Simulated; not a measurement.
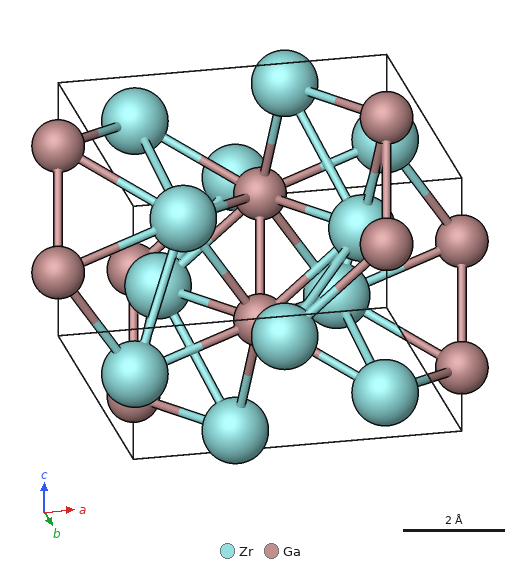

Reference structure: a symmetric starting cell of Zr2Ga. Style: ball-and-stick. Shown: the conventional cell (2 times the calculation's cell), from a free direction. Lengths and directions refer to the drawn axes.

Theory: DFT PBE, scalar-relativistic, plane waves, PAW. Settings: plane-wave cutoff 420 eV; k-point mesh 8 × 8 × 8; occupations gaussian; smearing width 0.1 eV; no spin polarisation.

Now this is done to it. The cell is strained by +7.5 % along c and −1.5 % across it (volume +4.2 %) and the Zr atoms are displaced by 0.12 Å relative to the cell. No relaxation follows. The starting cell wasn't computed here and needn't be at equilibrium, so pressure and forces aren't due to the change alone.

Q: What is the effect?

A: The pressure is −4.2 GPa (not all of it need come from the change, since the unchanged cell can be under pressure at this level too). The principal stresses (compression positive) are −9.8 GPa along c and −1.4 GPa across it. The largest forces, 1.5 eV/Å, act on 4 Zr atoms of the calculation's cell. The forces point straight back along the displacements (cosine −1.00). Some distances before and after: Zr–Zr 3.269 → 3.557 Å, Zr–Zr 2.928 → 2.642 Å, Ga–Ga 2.718 → 2.922 Å, Ga–Zr 2.880 → 2.935 Å. The space group stays I4/mcm (No. 140).

Drawn alike, the variant:

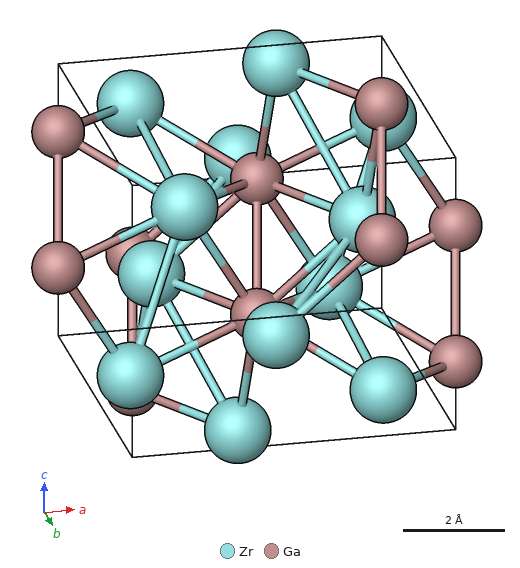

Time and hardware: the PBE single point behind this (6 atoms in its input) took 13 s (wall time) on one thread (processor not recorded). The command was `dft run input.yaml --threads 1 --pin off --max-ram 1331MiB --backend cpu --events-out ev --progress --plain --runs-dir out`. The program was a development build.
